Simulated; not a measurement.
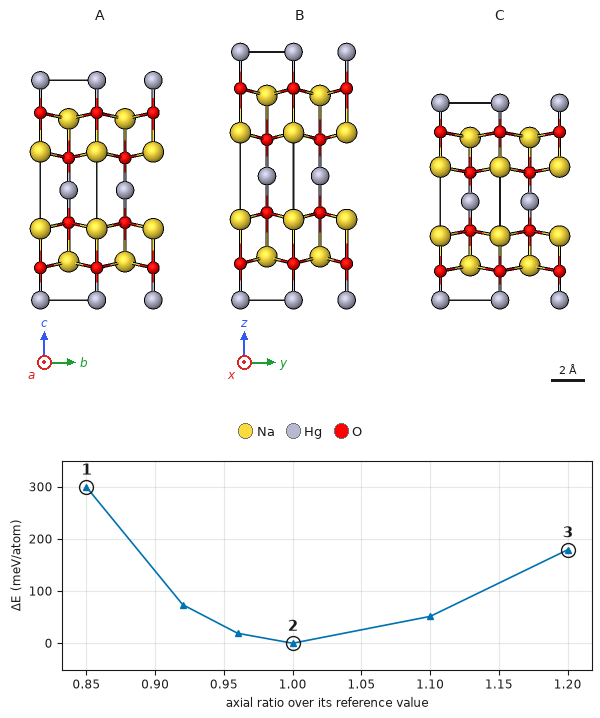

A scan of crystalline Na2HgO2 (I4/mmm): the ratio of the cell's length along z to its lengths across, counted as 1 for the reference, is changed at fixed volume (a c/a path), with the atoms kept at their fractional coordinates. x, y and z are the Cartesian axes of the input. The frames are shuffled; the numbered points of the plot belong to them. The picture is a ball-and-stick view of the conventional cell (2 times the calculation's cell), repeated 2 × 2 × 1 with one cell outlined, seen along the a axis. Lengths and directions refer to the drawn axes.

Computed with DFT PBEsol, scalar-relativistic, plane waves, PAW. Set-up: plane-wave cutoff 420 eV; k-point mesh 12 × 12 × 12; occupations gaussian; smearing width 0.05 eV; no spin polarisation. Energies (free energies at the smearing named) are counted from the cell as listed in its source, which wasn't relaxed.

### Match the frames to the points.

Point 1 is frame C (the relative ratio 0.85, 299.5 meV/atom); 2 is frame A (the relative ratio 1.00, 0.0 meV/atom); 3 is frame B (the relative ratio 1.20, 179.2 meV/atom). Of the computed points the lowest is at the relative ratio 1.00, 0.0 meV/atom. The end points stand at 299.5 meV/atom (0.85) and 179.2 meV/atom (1.20). The distortion keeps the space group I4/mmm. At the relative ratio 1.20 the cell of the drawing goes a 3.420 → 3.218 Å, b 3.420 → 3.218 Å, c 13.320 → 15.042 Å.

Run times: 6 of the runs behind this (PBEsol single point; inputs of 5 atoms) took 18 to 20 s of wall time each (median 18 s), on one thread (processor not recorded). The program was a development build.
